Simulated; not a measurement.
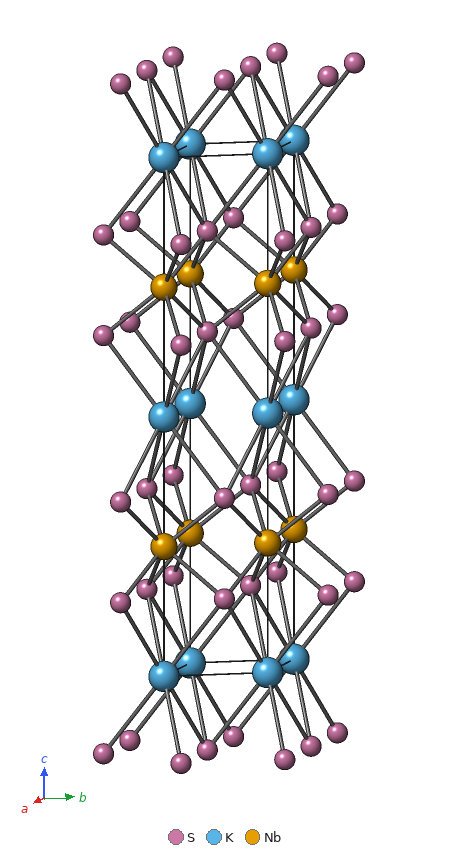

We look at a ball-and-stick model of the crystal slightly off an axis. Lines trace the edges of the conventional unit cell. Some atoms of the next cells are drawn as well.

Size of the cell: a = 3.345 Å, b = 3.345 Å, c = 16.220 Å, α = 90.00°, β = 90.00°, γ = 120.00°.

The composition is KNbS$_{2}$.

**What is the Hermann-Mauguin symbol of the space group?**

P6_3/mmc (No. 194), with S on 4f, K on 2a and Nb on 2b.

**What is K bonded to?**

Six S at about 3.1 Å. Some metal-metal contacts may not be counted.

**What are the neighbours of Nb?**

Each Nb has six S in a trigonal prismatic arrangement at about 2.5 Å. Some metal-metal contacts may not be counted.

**Does the bonding give isolated units, chains, sheets or a framework?**

With all bonds counted the structure is a three-dimensional framework. Leaving out the bonds to K, what remains is NbS2 layers parallel to (001).

The initial geometry was a structure as deposited in the Crystallography Open Database. Earlier steps of the study may have refined or changed the cell and positions. It went into a calculation with the program.

Timing: the run behind this (8 atoms in its input) took 5.1 s on 2 threads (processor not recorded). The program was a development build.
